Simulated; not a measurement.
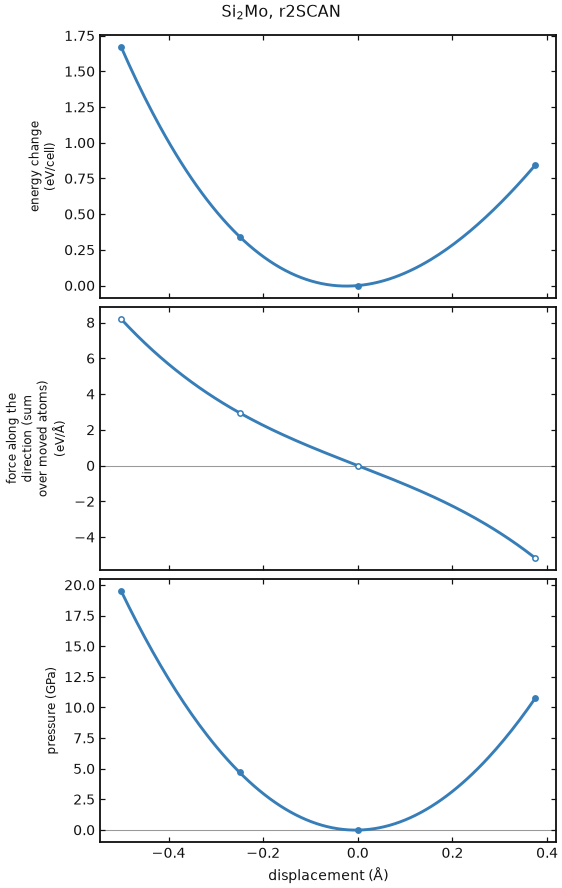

Caption: Energy change, force along the direction (sum over moved atoms) and pressure against displacement for Si₂Mo, space group I4/mmm (No. 139).

The energy rises on both sides of the starting structure, which is therefore the lowest of these points. The energy change is 1.67 eV/cell at displacement −0.500 Å and 0.84 eV/cell at 0.375 Å; the lowest computed point is at displacement 0.000 Å (0.00 eV/cell), and no other minimum shows among the points. The force along the direction (sum over moved atoms) falls from 8.2 eV/Å at displacement −0.500 Å to −5.2 eV/Å at 0.375 Å, and changes sign near 0.00 Å. The pressure goes from 19.5 GPa at displacement −0.500 Å to 10.8 GPa at 0.375 Å, not monotonically, with a low of 0.0 GPa at 0.000 Å.

Method: all atoms of one element of a crystal moved along a line, all else fixed, by plane-wave density functional theory with PAW datasets, free energies less that of the undisturbed cell, pressure positive in compression; scalar-relativistic. Level: r2SCAN, no spin polarisation.

wave cutoff 500 eV; k mesh 20×20×20; occupations Gaussian; smearing width 0.15 eV; k shift (0, 0, 0) (mesh steps); start relaxed; moved element Si; direction (0.7071, −0.7071, 0) (Cartesian unit vector).

Structure:
```
CELL_PARAMETERS angstrom
-1.60087 1.60087 3.90933
1.60087 -1.60087 3.90933
1.60087 1.60087 -3.90933
ATOMIC_POSITIONS crystal
Si 0.33529 0.33529 0.00000
Si 0.66471 0.66471 0.00000
Mo 0.00000 0.00000 0.00000
```

Run times: 4 of the runs behind this (r2SCAN single point; inputs of 3 atoms) took 1.8 to 4.8 min of wall time each, on one thread of Intel Xeon at 2.5 GHz (Skylake/Cascade Lake). Launch command: `dft run input.yaml --threads 1 --pin off --max-ram 2560MiB --backend cpu --events-out ev --progress --plain --runs-dir out`. The hosts were shared with other jobs. The program was a development build.
